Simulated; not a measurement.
## Single-point calculation of In15ReSe16 (part 1 of 2)

The run: single-point calculation of In15ReSe16 (defect cell, 32 atoms in the cell). Method and program: DFT PBE, scalar-relativistic, plane waves, PAW, spin-polarised.

The structure derives from an entry of the Crystallography Open Database. Figures and captions count atoms from 1; the log counts them from 0 in places.

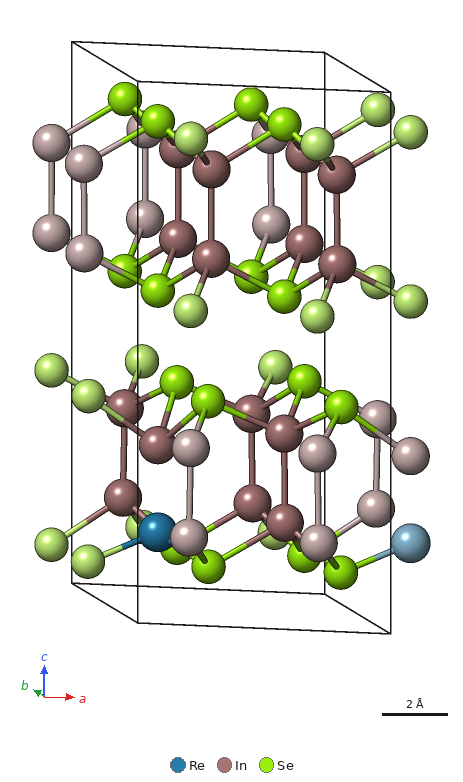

Fig. 1: The structure as given in the input (ball-and-stick view of the cell of the calculation, seen slightly off an axis; neighbours outside the cell are drawn fainter). An atom can appear more than once, as a periodic image.

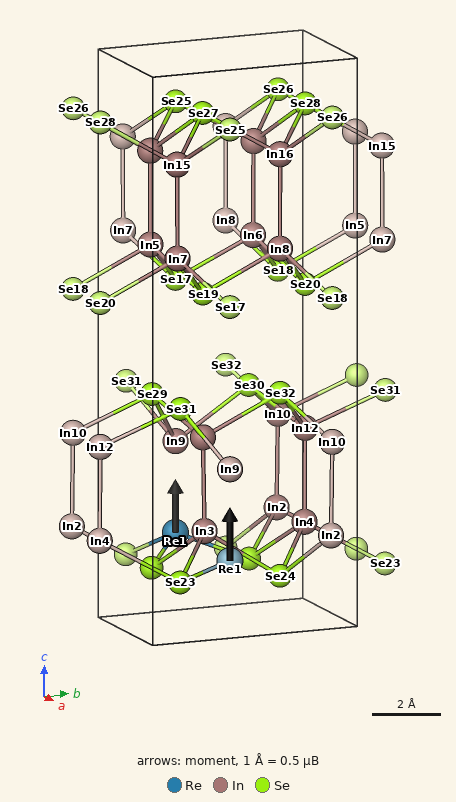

Fig. 2: Magnetic moments of the sites as black arrows (ball-and-stick view of the cell of the calculation, seen slightly off an axis; neighbours outside the cell are drawn fainter; atoms are numbered from 1 in the order of the input); small moments hardly show. The run is collinear, so the axis drawn is arbitrary. Site moments: Re1 (0.80 μB). They are counted near the atoms and needn't add up to the moment of the cell.

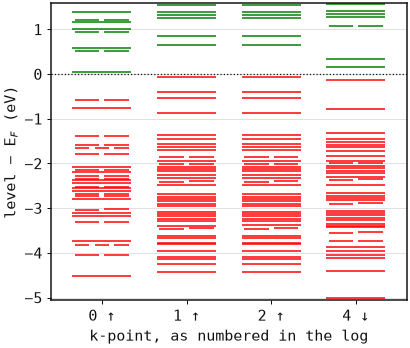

Fig. 3: Kohn–Sham levels near the Fermi level (dotted) at the few k-points that the log prints; levels within 0.02 eV of each other stand side by side. The system is metallic on the full mesh.

These pictures come from the run below.

Input file:
```yaml
crystal:
  lattice:
    - [8.1, 0.0, 0.0]
    - [-4.05, 7.014806, 0.0]
    - [0.0, 0.0, 16.93]
  atoms:
    - { symbol: Re, position: [0.1664478461, 0.3331187143, 0.1463263755], spin: 0.8 }
    - { symbol: In, position: [0.1583734507, 0.8293365678, 0.1736303834], spin: 0.02 }
    - { symbol: In, position: [0.6706779429, 0.3413177293, 0.1735901978], spin: 0.02 }
    - { symbol: In, position: [0.6709772385, 0.8294073879, 0.1736060932], spin: 0.02 }
    - { symbol: In, position: [0.3337344779, 0.1665432955, 0.6670441109] }
    - { symbol: In, position: [0.3335880918, 0.6673776059, 0.6670370061] }
    - { symbol: In, position: [0.8324549925, 0.1664639133, 0.6670353736] }
    - { symbol: In, position: [0.8331226406, 0.6666089579, 0.6677838543] }
    - { symbol: In, position: [0.1667578052, 0.3337704202, 0.307124591] }
    - { symbol: In, position: [0.1662584569, 0.8333917245, 0.3385042127] }
    - { symbol: In, position: [0.6668126759, 0.3342004247, 0.3384918485] }
    - { symbol: In, position: [0.66674163, 0.8332549705, 0.3384763964] }
    - { symbol: In, position: [0.3348474914, 0.1650995867, 0.8322492997] }
    - { symbol: In, position: [0.3348152864, 0.6700374131, 0.8322503133] }
    - { symbol: In, position: [0.8300452594, 0.165196483, 0.8322430784] }
    - { symbol: In, position: [0.8333321195, 0.6668158679, 0.8339680164] }
    - { symbol: Se, position: [0.1664988883, 0.3333438079, 0.5926126407] }
    - { symbol: Se, position: [0.1661254969, 0.8332275848, 0.5917708884] }
    - { symbol: Se, position: [0.6667868947, 0.3338585336, 0.5915894441] }
    - { symbol: Se, position: [0.6668160533, 0.8332241022, 0.5917094027] }
    - { symbol: Se, position: [0.325514116, 0.1743724695, 0.0975229525], spin: 0.02 }
    - { symbol: Se, position: [0.3253913954, 0.6508960424, 0.0977111923], spin: 0.02 }
    - { symbol: Se, position: [0.8487617379, 0.1743757655, 0.0974289929], spin: 0.02 }
    - { symbol: Se, position: [0.8331812824, 0.66654475, 0.0921489963] }
    - { symbol: Se, position: [0.1666204781, 0.3334561837, 0.9051302335] }
    - { symbol: Se, position: [0.1672192261, 0.8337616322, 0.9095577138] }
    - { symbol: Se, position: [0.6662813594, 0.3328490371, 0.9094921799] }
    - { symbol: Se, position: [0.6662601774, 0.8337514272, 0.9094756298] }
    - { symbol: Se, position: [0.3240808754, 0.1761201135, 0.4030914583], spin: 0.01 }
    - { symbol: Se, position: [0.3241410139, 0.648626057, 0.4031633018], spin: 0.01 }
    - { symbol: Se, position: [0.8514956084, 0.1760561856, 0.4029759716], spin: 0.01 }
    - { symbol: Se, position: [0.8333820551, 0.667022168, 0.4140687936], spin: 0.01 }
magnetization:
  spin_polarized: true
basis:
  ecutwfc: 420
  fft_grid_basis: typed
kpoints:
  mp_grid: { grid: [3, 3, 1] }
hamiltonian:
  xc: pbe
  pseudopotentials: { kind: paw }
scf:
  occupations: { method: gaussian, width: 0.05 }
  n_extra_bands: 12
output:
  forces: true
  stress: false
  eigenvalues: true
  bader: false
  write_density: false
  volumetric_format: npy
  populations: true
  band_densities:
    - { e_range: [-0.25, 0.25] }
    - { e_range: [-1.2, 0.0] }
    - { e_range: [0.0, 1.2] }
  dos:
    e_range: [-30, 8]
    de: 0.02
    method: { smearing: { sigma: 0.03, scheme: gaussian } }
    projected: { site_lists: { In: [In], Re: [Re], Se: [Se] } }
checkpoint:
  read: start.run
  write: ck
  compress: false
  write_wavefunctions: false
  write_every: 100000
```

Command:
```bash
dft run input.yaml --threads 4 --pin off --max-ram 10240MiB --backend cpu --events-out ev --progress --plain --runs-dir out
```

Log:
```
Warning: the band count 245 (scf.n_extra_bands) hosts the net moment |M| = 0.9600 μB (N_el = 466) but caps the reachable moment at 2·n_bands − N_el = 24.0000 μB, below the 281 bands that the automatic rule leaves for it — a moment growing past the seed, or the majority channel's smearing tail, pins there with fewer empty majority states than that count leaves; raise or omit scf.n_extra_bands unless the cap is intended
Warning: checkpoint.read: spin seed differs: saved a20db9ca6c44…, current e91b41154618…; the loaded state replaces the seed-built initial guess (but the starting_ns of a DFT+U solve that opens without the state's occupation matrices), so the run may converge into the producing seed's basin, or, where the symmetry group that follows from this deck's starting moments and starting_ns does not hold the saved magnetisation, lose that magnetisation at its first build. Where atoms have moved since the state was saved, this difference can also decide whether moments are moved with them. A self-consistent run of this deck without the state starts from its starting moments and, under a DFT+U term, its starting_ns
scf.n_extra_bands = 12 over 233 filled bands (N_el = 466.0): the run solves 245 bands
Engine: dft, x86_64-unknown-linux-gnu
Pseudopotentials: kind: paw
Pseudopotential: Re, paw, valence charge 15, recommended cutoff 420 eV (normal), Re.paw
Pseudopotential: In, paw, valence charge 13, recommended cutoff 420 eV (normal), In.paw
Pseudopotential: Se, paw, valence charge 16, recommended cutoff 420 eV (normal), Se.paw
Functional definition: PBE
  parameter kappa = 0.804
  parameter beta = 0.06672455060314922
  exchange = pbe_x(kappa = kappa, mu = beta*pi^2/3)
  correlation = pbe_c(beta = beta)
Crystal: 32 atoms, lattice volume = 961.961 Å³
Basis set: ecut = 420 eV, 18855 PW (Γ), exchange–correlation on 120×120×240 points (8 copies of the dense FFT grid, shifted against one another)
Bands: 245, of which v1, the nominal top of the filled ones, is band 233 counted from 1 (232 counted from 0)
Symmetry: 1 space group operations
Space group: P1 (ITA 1), of the structure as read, at distance tolerance 9.9e-5 Å
Magnetic group: BNS 1.1 (UNI 1), of the structure as read, at distance tolerance 9.9e-5 Å
k-points: 5 of 9 (time reversal used)
Non-local potential: Re, projectors of the file, l = 0: 3, l = 1: 2, l = 2: 2, l = 3: 1
Non-local potential: In, projectors of the file, l = 0: 2, l = 1: 2, l = 2: 2, l = 3: 2
Non-local potential: Se, projectors of the file, l = 0: 2, l = 1: 2, l = 2: 3, l = 3: 1
PAW form: soft (Blöchl's): semilocal exchange-correlation on the pseudo side does not see the compensation charge
PAW one-centre angular grid: Re, 590 points (default); XC on 64 Gauss nodes
PAW one-centre angular grid: In, 590 points (default); XC on 64 Gauss nodes
PAW one-centre angular grid: Se, 590 points (default); XC on 64 Gauss nodes
Initial density: read from a saved state, or passed on in memory by an earlier SCF of this step, an earlier step, the calling program or the single point that the run made first
Stability of the state it starts from, as read at its close in the collinear treatment: not read negative (Ritz values of 1 − χ₀K, real part plus size of imaginary part, from 0.91 to 0.96, by its mixing steps under no symmetry); its run was given moments
Starting moments: Σ|m| = 0.96 μB on 11 of 32 sites; this step starts from the density that it was given
Initial wavefunctions: pseudopotential atomic-orbital guess
Functional: x = pbe(κ = 0.804, μ = 0.2195149727645171), c = pbe(β = 0.06672455060314922)
iter 1 solved again at ethr=7.02e-8 eV; its pass at ethr=3.10e-3 eV (dr2=3.27e-4 eV) is discarded
SCF iter   1: F=—  HF=-182353.689411 eV  |F-HF|=—  |Δ(HF+E_count)|=         —  Δρ=7.64e-7 (↑7.09e-7 ↓7.64e-7)  dr2=9.81e-8  dr2_m=3.24e-10  M=1.770 μB ∫|m|=1.844 μB  β_m=0.30  ethr=7.02e-8  ⟨swp⟩=3.8  Hψ=16290  notcnv=0
preconditioner: auto → Resta (q_TF=auto, 2.418 Å⁻¹)  ε∞=4.2  [insulator: Δε(μ)=0.106 eV  Ē_g=11.511 eV  σ=0.050 eV  W_gap=0.84  n_scr=234 (ndim 8)  ℏωp=20.7 eV  f_vac=0.095  D(μ)=2.19/eV (n_scr^D=2)  ε∞_Penn≈4.2]
spin=Collinear: Resta preconditioning applied to the charge; magnetization (m = ρ↑ − ρ↓) channel mixes plain (no charge-response kernel on spin).
SCF iter   2: F=—  HF=-182353.689709 eV  |F-HF|=—  |Δ(HF+E_count)|=   2.98e-4  Δρ=4.91e-7 (↑4.14e-7 ↓4.91e-7)  dr2=1.30e-8  dr2_m=1.05e-10  M=1.770 μB ∫|m|=1.844 μB  β_m=0.37  ethr=2.10e-11  ⟨swp⟩=6.3  Hψ=11247  notcnv=0
SCF iter   3: F=-182353.689709 eV  HF=-182353.689709 eV  |F-HF|=7.68e-9  |Δ(HF+E_count)|=   8.32e-9  Δρ=3.19e-7 (↑3.19e-7 ↓2.79e-7)  dr2=6.19e-9  dr2_m=6.83e-11  M=1.770 μB ∫|m|=1.844 μB  ethr=2.78e-12  ⟨swp⟩=1.0  Hψ=5580  notcnv=0
SCF 1 converged in 3 iterations: F = -182353.689709 eV  dr2 = 6.19e-9
  greatest PAW one-centre occupation: 1.000 electrons in one spin orbital (limit 2), on the Se atom at site 21 (counted from 0), in its partial waves of l = 2
NSCF: frozen V_eff on 5 k-points
SCF converged after 3 iterations
Magnetization: 1.7696 μB (233.8848 up, 232.1152 down)
Absolute magnetization: 1.8453 μB (∫|ρ↑−ρ↓|, with the PAW one-centre terms)
Spin contamination: 0.0307 ħ² per cell (⟨S²⟩ above its minimum at these occupations)
Per-site moments (μB) at R_I (Å): [(0.7987315496538497, 0.9801986996513503), (0.021008023236646665, 1.0996555127433476), (0.02101693914798717, 1.0995965128493188), (0.0210001172368303, 1.0992573767027427), (0.00038114858012519874, 1.0974745500003416), (0.00038164612005794733, 1.0974449854448218), (0.0003814981119268132, 1.0974653758160755), (0.001163104177727939, 1.1001013046716808), (-0.0009258177264178422, 1.122956022374921), (0.0008746146765949748, 1.0903990682579061), (0.0008710117437562138, 1.090341146861862), (0.0008739276778948685, 1.090328865455943), (0.0004936269568315829, 1.0989151055056225), (0.0004936381525983773, 1.0989057675553018), (0.000493183726397695, 1.0989136917354116), (0.0005513064715888499, 1.100933200154892), (0.0005458166146734747, 1.0974449854448218), (0.0014138713687656393, 1.0984115576565023), (0.0014190445030436108, 1.0983790866462892), (0.0014150523320287614, 1.0984018580892982), (0.019214335485385203, 0.9807503873771845), (0.019389843207825185, 0.9801986996513503), (0.01914375368993196, 0.9806356372175509), (-0.0020524852851689103, 1.0992573767027427), (0.001343976468419864, 1.0989057675553018), (0.0004349913681198975, 1.1002931624267294), (0.0004354276999948593, 1.1003361475504356), (0.0004340227612521043, 1.1003277241538494), (0.007464835990794569, 1.0904162210784478), (0.007452369142738801, 1.0903387960180806), (0.007464050411421965, 1.090328865455943), (0.011121681199997248, 1.0982031175848375)]
Free energy (F): -182353.689709 eV
Harris-Foulkes:  -182353.689709 eV  (|F-HF|=7.68e-9)
Internal energy: -182353.686966 eV  (E = F + TS)
E sigma→0 (E₀):  -182353.688338 eV
Entropy (-TS):   -0.002743 eV (-0.086 meV/atom)
Fermi energy:    7.281574 eV
--- Per-component energies (eV) ---
  E_band       = -7685.649385
  E_kinetic    = 6067.980111
  E_local      = -64642.590015  (includes V_loc(G=0)·N_el)
  E_nonlocal   = -3970.165738
  E_hartree    = 29701.976689
  E_xc         = -5292.423166
  E_vxc        = -3352.459281  (∫ρ·V_xc dr)
  E_paw        = -101565.087652  (= ΣΔE_a)
  E_vpaw       = -1192.363459  (= ΣTr[D̂ρ^β])
  E_aug_tail   = -0.009222  (compensation charges beyond the density's cutoff)
  E_ewald      = -42653.367972
  E_smearing   = -0.002743  (= −TS)
  E_closure    = 0.000000  (closes the sum)
  Σ components = -182353.689709   (vs F -182353.689709, Δ=0.00e0)
--- Forces (eV/Å), atoms counted from 1 ---
  atom   1  Re     0.00358219    -0.00313419     0.00882486
  atom   2  In     0.01161981     0.00474742    -0.00535293
  atom   3  In    -0.00149313    -0.01071421    -0.00159388
  atom   4  In    -0.01543573     0.00449517    -0.00378872
  atom   5  In     0.01936292    -0.01541155     0.00617637
  atom   6  In    -0.00148000     0.02579686     0.00723603
  atom   7  In    -0.01929555    -0.01362568     0.00708492
  atom   8  In     0.00135389     0.00321846    -0.00498272
  atom   9  In    -0.00261456    -0.00489565    -0.00566835
  atom  10  In    -0.01076725    -0.00389156    -0.00404639
  atom  11  In     0.00111563     0.00746984    -0.00578565
  atom  12  In     0.01129876    -0.00246334    -0.00387590
  atom  13  In    -0.02150532     0.01512768     0.00342351
  atom  14  In     0.00198227    -0.02672981     0.00138832
  atom  15  In     0.02159538     0.01290752     0.00357691
  atom  16  In    -0.00190446    -0.00142987    -0.00601304
  atom  17  Se     0.00091771     0.00155732    -0.00049141
  atom  18  Se    -0.00576350    -0.00398600    -0.01318157
  atom  19  Se    -0.00064913     0.00773426    -0.00878849
  atom  20  Se     0.00562470    -0.00465110    -0.01101514
  atom  21  Se    -0.01128090     0.00591386     0.00467383
  atom  22  Se     0.00058713    -0.00265147     0.00050271
  atom  23  Se     0.00738921     0.00392038     0.00626155
  atom  24  Se     0.00328556     0.00156175     0.01538278
  atom  25  Se    -0.00089567    -0.00097244     0.03296599
  atom  26  Se     0.00286913     0.00227957    -0.00337864
  atom  27  Se     0.00048701    -0.00463264    -0.00075799
  atom  28  Se    -0.00266351     0.00275441    -0.00131640
  atom  29  Se    -0.00768732     0.00588239    -0.01129061
  atom  30  Se     0.00030144    -0.01167207    -0.01409967
  atom  31  Se     0.01154541     0.00684971    -0.00758340
  atom  32  Se    -0.00148219    -0.00135501     0.01554625
  max |Σ_I F_I| component: 3.31e-5 eV/Å
--- Band table (eV; the first three rows and the last of 10) ---
```

The run behind this (32 atoms in its input, 3 SCF iterations) needed 1.7 min of wall time on 4 threads of Intel Xeon 6975P-C (Granite Rapids), with a peak memory of 5.8 GiB. The machine was shared, and the program was a development build.
